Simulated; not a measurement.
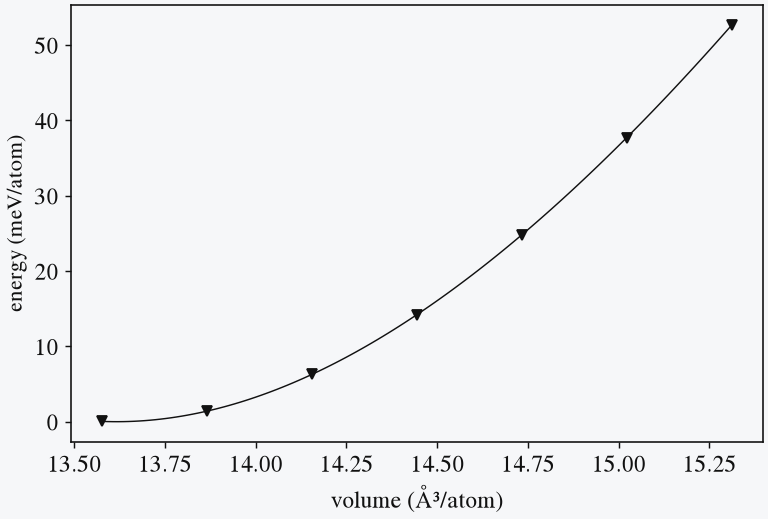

Plotted: energy against volume.

Computed with an electronic-structure code: all-electron LAPW DFT, no spin polarisation; energies at scaled volumes of the given cell, shape and fractions fixed, counted from the fit's minimum, third-order Birch-Murnaghan fit. Level: LDA.

> For which of these solids was it computed?
A. Zn, C2/m (No. 12)
B. Os, P6_3/mmc (No. 194)
C. SnSe₂, P-3m1 (No. 164)

A, Zn: energy from 0.04 meV/atom to 52.60 meV/atom, V0 13.62 Å³/atom, B0 103 GPa. The others give: Os, energy from 0 meV/atom to 110 meV/atom, V0 13.7 Å³/atom, B0 448 GPa; SnSe₂, energy from 0.41 meV/atom to 32.01 meV/atom, V0 26.02 Å³/atom, B0 69.1 GPa.

For Os, limits of the calculation: the atomic fractions, and in a volume scan the shape, are frozen while scaling, which makes layered, chain and framework solids too stiff.

For SnSe₂, limits of the calculation: the atomic fractions, and in a volume scan the shape, are frozen while scaling, which makes layered, chain and framework solids too stiff.

For Zn, limits of the calculation: the fit and the printed pressures may not fully agree, or the minimum may lie near the end of the range; the atomic fractions, and in a volume scan the shape, are frozen while scaling, which makes layered, chain and framework solids too stiff.

Run times: 3 timed runs behind this (LDA equation of state; inputs of 2 to 3 atoms) needed 50 s to 2.9 min of wall time each, on 1 to 2 threads of Arm Neoverse V2 or Intel Xeon 6975P-C (Granite Rapids). The hosts were shared, and the program was a development build.
